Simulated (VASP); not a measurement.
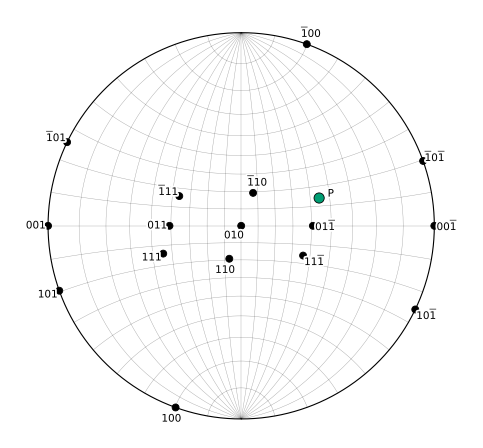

Stereographic projection of plane normals (upper hemisphere) centred on (0 1 0). Crystal: InSe, a cell listed in the Materials Project, as set up for an electronic-structure calculation. All values are computed from the atomic coordinates in the standard setting (tolerance 0.002 Å).

a = 11.653 Å, b = 4.109 Å, c = 5.073 Å, α = 90.00°, β = 109.86°, γ = 90.00°.

Index the pole marked P.

Answer. P is (−1 1 −1), 46.4° from the centre.

What is the angle between the normals of (0 1 −1) and (1 1 0), and what are their d_hkl = 1/|g|?

Answer. 50.8°; d = 3.114 Å and 3.848 Å.

The PBE single point behind this (4 atoms in its input) took 4.1 min on one MPI rank of Intel Xeon 6975P-C (Granite Rapids). Command: `mpirun -np 1 vasp_std > vasp.out`. The host was shared with other jobs.
